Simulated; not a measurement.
The coordinates of a crystal:

```cif
data_structure
_symmetry_space_group_name_H-M 'P 6/m m m'
_symmetry_Int_Tables_number 191
_cell_length_a 4.5153
_cell_length_b 4.5153
_cell_length_c 2.7988
_cell_angle_alpha 90.000
_cell_angle_beta 90.000
_cell_angle_gamma 120.000
_cell_volume 49.42
loop_
_atom_site_label
_atom_site_type_symbol
_atom_site_symmetry_multiplicity
_atom_site_Wyckoff_symbol
_atom_site_fract_x
_atom_site_fract_y
_atom_site_fract_z
_atom_site_occupancy
Ti1 Ti 1 a 0.00000 0.00000 0.00000 1
Ti2 Ti 2 d 0.33333 0.66667 0.50000 1
```

> Interpret the file: composition, symmetry and coordination.

The element is titanium. Its lattice is primitive hexagonal, its space group P6/mmm (No. 191). The structure type is ω phase (AlB₂-like). The cell holds three atoms. Within bonding distance, the neighbour counts come to Ti 2 to 5 (mean 4.0). Some metal-metal contacts may not be counted.

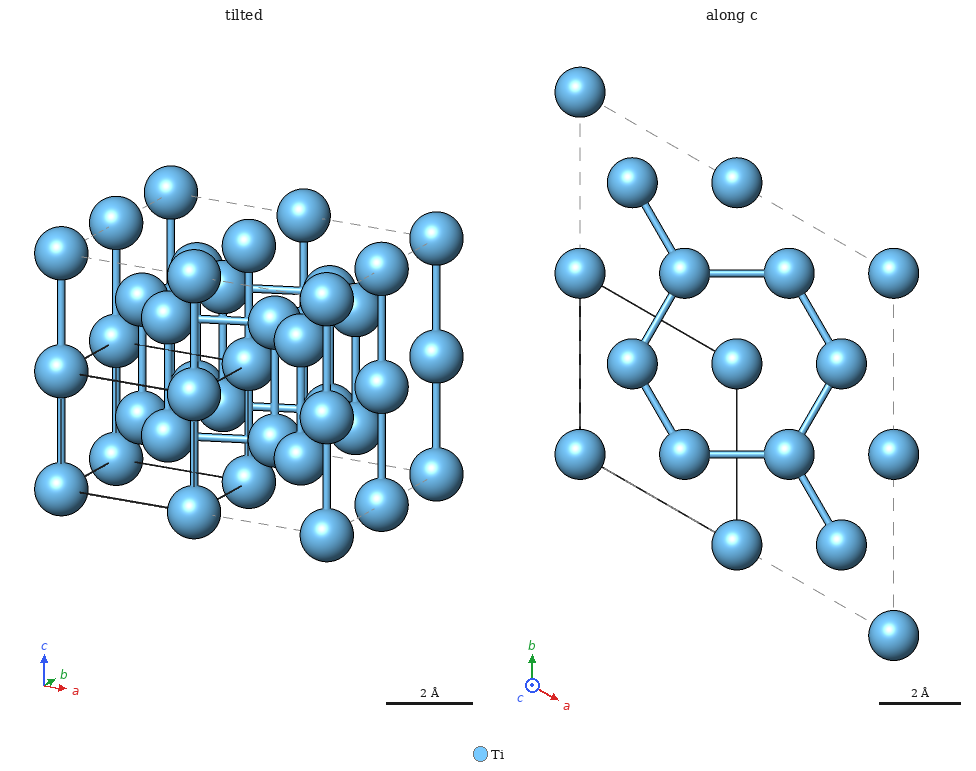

Ball-and-stick representation of a periodic structure, projected slightly off an axis and along the c axis. The conventional unit cell (solid box) is repeated to 2×2×2 cells.

Its origin is a structure listed in the Materials Project. Earlier steps of the study, as a rule a relaxation of our own, may have changed the cell and positions, so they can lie some per cent off the listed ones. The program was used for an electronic-structure calculation on it.
